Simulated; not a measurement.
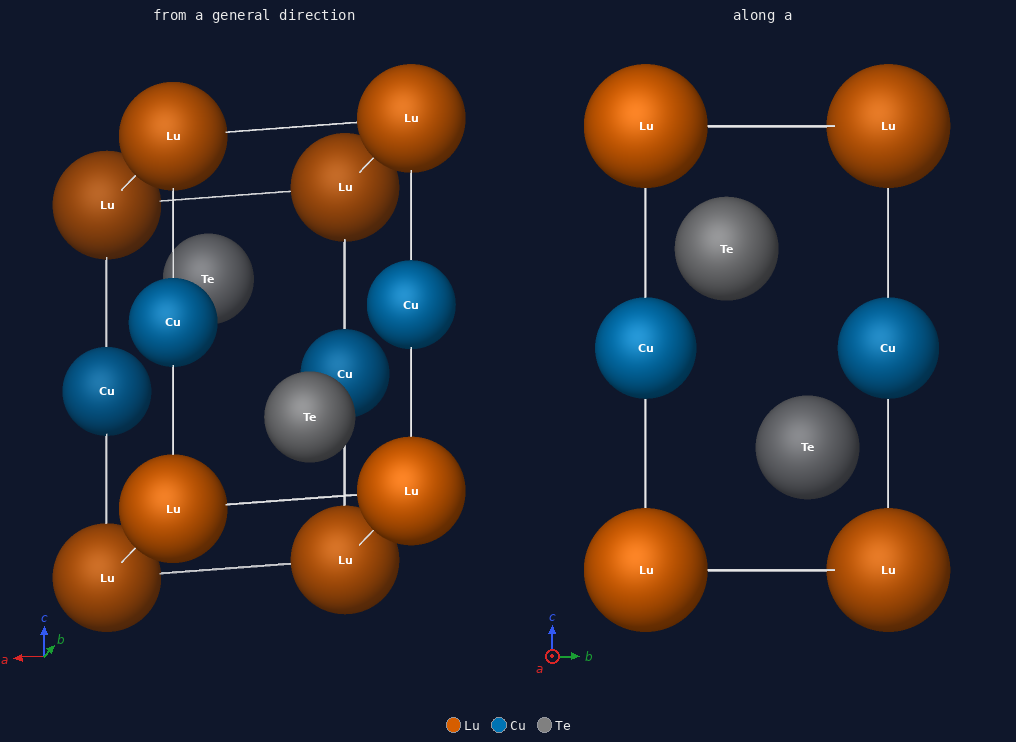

Spheres-only drawing of the structure, looking from a general direction and along the a axis. The frame is the conventional unit cell; atoms at its boundary are shown with their periodic copies.

Which compound is drawn?

Answer. LuCuTe$_{2}$. The cell holds 1 Lu, 1 Cu, 2 Te, counting shared atoms by their share.

Give the crystal system and centring.

Answer. Primitive hexagonal lattice; the crystal system is trigonal.

Which space group does it belong to?

Answer. P-3m1 (No. 164), with Lu on 1a, Cu on 1b and Te on 2d.

Starting structure: a structure listed in the Materials Project. The final geometry of a relaxation with DFT, PBEsol, plane waves, PAW is shown.

The PBEsol relaxation behind this (4 atoms in its input) took 26 s of wall time on 2 threads of Arm Neoverse V2, with a peak memory of 0.48 GiB. The host was shared, and the program was a development build.
